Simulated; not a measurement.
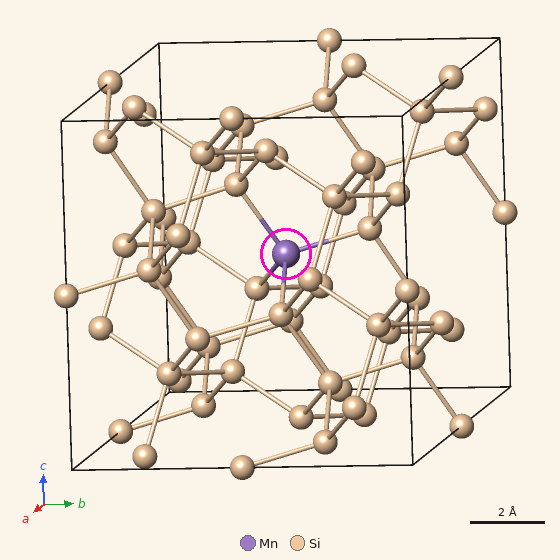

Crystal structure, ball-and-stick style, seen slightly off an axis. The edges of the supercell are marked. The host is Si, in a cell of 48 sites, and the cell carries a charge of +1. A ring marks the defect's site.

**What imperfection does the supercell contain?**

Manganese on a silicon site (a substitutional impurity). It is bonded to four Si in a tetrahedral arrangement at about 2.4 Å.

Method used: DFT PBE, scalar-relativistic, plane waves, PAW. It ran with a basis cut at 420 eV, k-point mesh 2×2×2, Gaussian smearing of 0.02 eV, collinear spins.

**Is the defect magnetic?**

Yes, 2.0 μB in the cell.

The atoms were relaxed in the host's cell with DFT PBE, scalar-relativistic, plane waves, PAW.

Time and hardware: a run of the PBE relaxation behind this (48 atoms in its input) needed 68 s of wall time on 4 threads of Arm Neoverse V2, with a peak memory of 3 GiB. The machine was shared with other jobs. The program was a development build.
